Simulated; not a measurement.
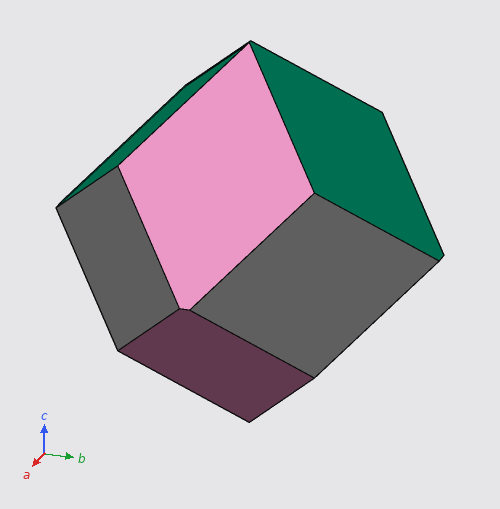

The shape was computed with the Donnay–Harker form of the Bravais–Friedel law: planes with larger spacing d grow more slowly and so show as larger faces; centring, glide planes and screw axes halve or divide d. Faces of one form share a colour. Cell of H: space group P2_12_12_1 (No. 19), a = 6.915 Å, b = 6.989 Å, c = 7.176 Å, α = 90.00°, β = 90.00°, γ = 90.00°. Source: the geometry relaxed with the program, DFT PBEsol, scalar-relativistic, plane waves, PAW. Forms under 0.4 % of the area are left out. Forms are taken in the Laue class: a face and its opposite count as one form.

Q: Give the Miller indices of each colour.

A: teal: {011} (d = 5.01 Å, 35 % of the area); pink: {101} (d = 4.98 Å, 34 % of the area); grey: {110} (d = 4.92 Å, 31 % of the area).

The PBEsol cell relaxation behind this (8 atoms in its input) took 18 s of wall time on one thread (processor not recorded). The program was a development build.
